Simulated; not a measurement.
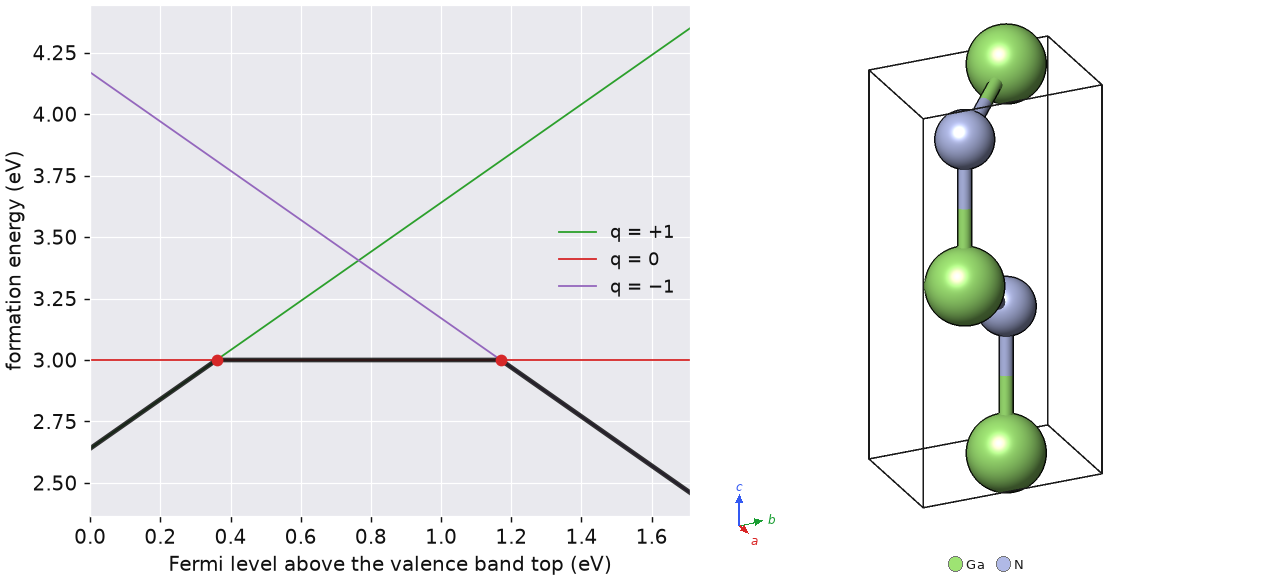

How it was computed, with an electronic-structure code: charge states of a point defect in a periodic supercell, each relaxed, energies over the elements' standard states with the Fermi level at the host's valence band top, point-charge and potential alignment terms added, no band filling term, levels over that top; plane waves with PAW datasets; energies extrapolated to zero smearing. Level: PBE, allowed.

| setting | value |
| --- | --- |
| host atoms in supercell | 48 |
| wave cutoff | 420 eV |
| k mesh | 2×2×2 |
| occupations | Gaussian |
| smearing width | 0.01 eV |
| k shift | (0.5, 0.5, 0.5) (mesh steps) |
| start displacement | 0 Å |
| defect kind | substitution |
| removed element | Ga |
| added element | Co |
| defect place | (0.6667, 0.3333, 0.4991) (fraction of the host cell vector) |
| host gap | 1.71 eV |
| static dielectric xx yy zz | (10.49, 10.49, 11.69) |

Cell as given: a = 3.218 Å, b = 3.218 Å, c = 5.243 Å, α = 90.00°, β = 90.00°, γ = 120.00°; 4 atoms.

Figure. Formation energy of each charge state against the Fermi level for substitution (removed Ga, added Co) in GaN. The thick line follows the lowest charge state; the axis spans the host's computed gap. The cell is drawn beside the plot.

The stable charge changes at 0.36 eV (+1/0) and 1.17 eV (0/−1) above the valence band top. The lowest state is +1 at the valence band top, 0 at mid-gap and −1 at the conduction band bottom, 1.71 eV higher. With the Fermi level at mid-gap the formation energy is 3.0 eV against the elements' standard states.

Note: a crossing between the sampled k points may be missed; another magnetic order may lie lower; bands touch, and spin-orbit coupling could open a gap; charged cell in a neutralising background; coarse k mesh; small supercell; symmetry that the supercell leaves at the site kept.

Wall time of the runs with 48 atoms in the input: PBE single point, 13 s; PBE relaxation (3 runs), 2.9 to 5 min each. They ran on 4 threads of Arm Neoverse V1. Launch command: `dft run input.yaml --threads 4 --pin off --max-ram 6144MiB --backend cpu --events-out ev --progress --plain --runs-dir out`. Each time covers all that its run computed. The machines were shared, so the times are rough. The program was a development build.
